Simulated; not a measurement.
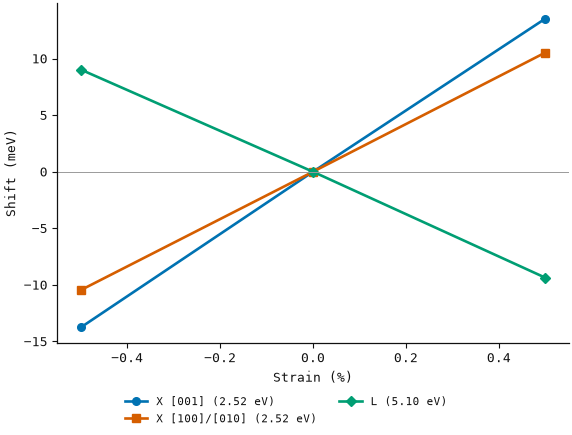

Shifts of the lowest conduction level at the points named, against the centre of the valence top at Γ (unstrained energies in the legend). Directions are on the cubic axes. The lowest empty level at Γ is degenerate or close to the next one, and isn't followed.

System: rocksalt CaSe, space group Fm-3m, 2 atoms in the primitive cell, in a cell relaxed beforehand; cubic a = 5.935 Å. Here the cell is stretched along z by ±0.5 %, with x and y held, and the atoms are carried along without relaxing. Method: r2SCAN, built-in PAW set, no spin polarisation, no spin-orbit coupling, 6×6×6 k mesh, 500 eV cutoff.

Q: How fast does each conduction level move?

A: For each 1 % of strain: +27 meV at X [001], +21 meV at X [100]/[010] and −18 meV at L.

Q: What shear deformation potential follows for the X valleys?

A: For the X valleys E[001] − E[100] = Ξu (εzz − εxx), and the splitting is +6 meV for 1 %, so Ξu = 0.6 eV.

Spin-orbit coupling is left out, which matters for Se. The PAW data sets were made with another functional. LDA, GGA and most meta-GGA functionals understate gaps.

Time and hardware: 3 timed runs behind this (inputs of 2 atoms) took 3.7 to 5.8 s of wall time each, on one thread of Arm Neoverse V2. Launch command: `dft run input.yaml --threads 1 --pin off --max-ram 3072MiB --backend cpu --events-out ev --progress --plain --runs-dir out`. The hosts were shared with other jobs. The program was a development build.
